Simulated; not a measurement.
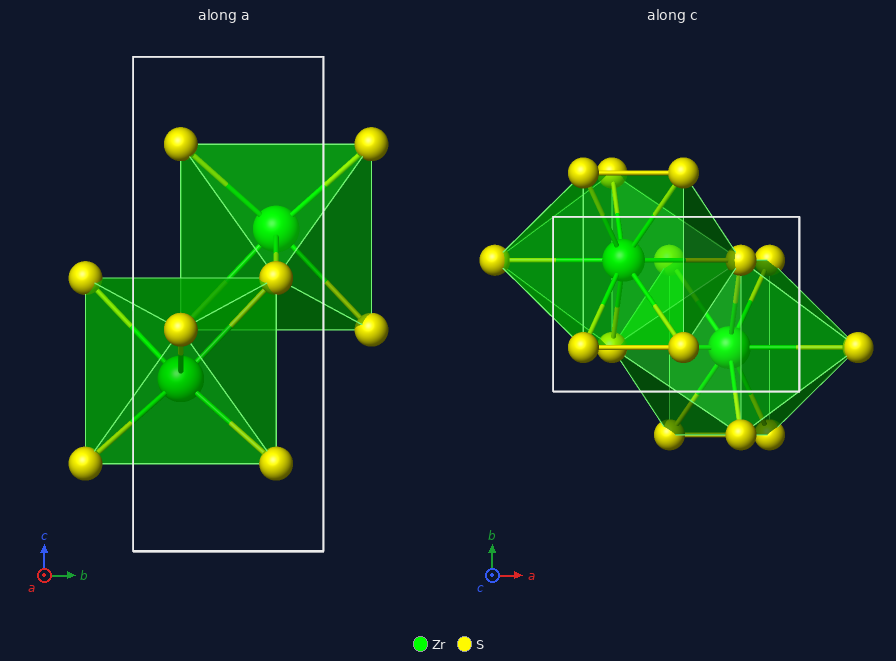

Drawn in the polyhedral manner and seen along the a axis and along the c axis. Thin lines show the conventional unit cell, with boundary atoms drawn in all their periodic places. A few atoms beyond the faces are included.

ZrS$_{3}$, space group P2_1/m (No. 11), a = 5.08 Å, b = 3.58 Å, c = 9.35 Å, α = 90.00°, β = 97.22°, γ = 90.00°.

Setup: DFT r2SCAN, scalar-relativistic, plane waves, PAW; E_cut = 500 eV, 6×8×4 k-mesh, Gaussian smearing of 0.02 eV, no spin polarisation.

Does it come out as a metal, or with a gap?

A semiconductor at this level, with a gap of 1.20 eV.

Would the cell expand or shrink if it could?

The computed pressure is 2.1 GPa (compressed: it would expand). The stress isn't hydrostatic: its largest component is 3.5 GPa in size.

Provenance: a structure listed in the Materials Project. Later steps of the study changed the cell or its atoms. It was run through an electronic-structure code as a DFT input.

Timing: the run behind this (8 atoms in its input, 3 SCF iterations) needed 69 s of wall time on 2 threads of Arm Neoverse V2, with a peak memory of 0.94 GiB. The host was shared, so the time is rough. The program was a development build.
